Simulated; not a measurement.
Input

```
crystal:
  lattice:
    - [3.2699360711, 0.0, 0.0]
    - [-1.6349680355, 2.8318477062, 0.0]
    - [0.0, 0.0, 6.3955418068]
  atoms:
    - { symbol: Mo, position: [0.0, 0.0, 0.5] }
    - { symbol: S, position: [0.6666666667, 0.3333333333, 0.74468068] }
    - { symbol: S, position: [0.3333333333, 0.6666666667, 0.25531932] }
hamiltonian:
  xc: blyp
  pseudopotentials: { kind: paw }
  dispersion: d3bj
kpoints:
  mp_grid: { grid: [9, 9, 4] }
scf:
  occupations: { method: fermi_dirac, width: 0.05 }
output:
  forces: true
  stress: true
  eigenvalues: true
  write_density: true
  write_potential: true
  elf: true
  volumetric_format: npy
```

Run with:

```sh
dft run input.yaml --threads 2 --pin off --max-ram 5120MiB --backend cpu --events-out ev --progress --plain --runs-dir out
```

Below, planes, directions and counts refer to the conventional cell (a = 3.27 Å, b = 3.27 Å, c = 6.40 Å, α = 90.00°, β = 90.00°, γ = 120.00°).

Space group P-3m1; a cell that goes back to a database of computed crystals (as listed there, or changed since), not necessarily the ambient phase; computed pressure about −4 GPa in this cell.

Theory: Kohn-Sham DFT of a periodic cell, BLYP with D3(BJ), built-in PAW.

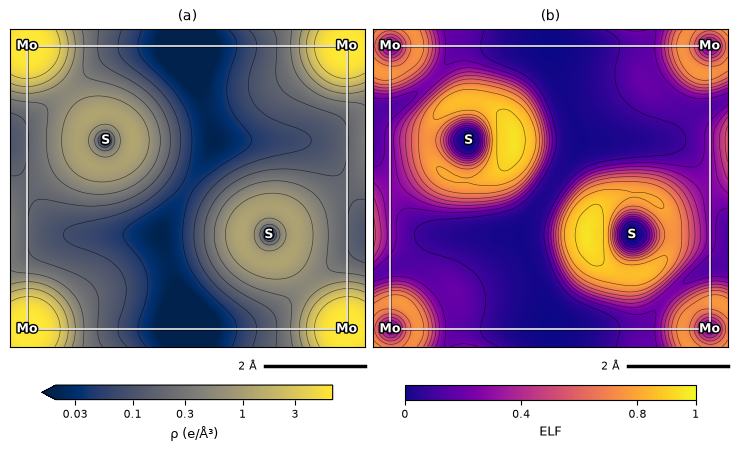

MoS₂. (a) valence charge density (pseudo); (b) electron localisation function on the (110) plane of the conventional cell.

The density is the valence pseudo-density of a PAW calculation; it isn't the true density close to the nuclei.

What does the map show?

The section cuts through Mo and S sites. Mo–S (2.45 Å): ρ is about 0.53 e/Å³ halfway; the ELF peaks at about 0.85 in the valence shell of S, 0.8 Å from its nucleus, and is about 0.40 at the midpoint. Between the atoms the lowest density in this plane is 0.009 e/Å³. The features right at Mo lie inside the PAW spheres, where the map follows smoothed inner orbitals and isn't to be read closely.

Does the calculation give a band gap?

It has no gap at the Fermi level in this calculation; for some compounds with open d or f shells that is a failure of the functional, or of the magnetic order tried, and not a property.

Timing: the BLYP+D3(BJ) single point behind this (3 atoms in its input) took 0.63 s on 2 threads of AMD EPYC 9B45 (Zen 5), with a peak memory of 0.42 GiB. The host was shared, and the program was a development build.
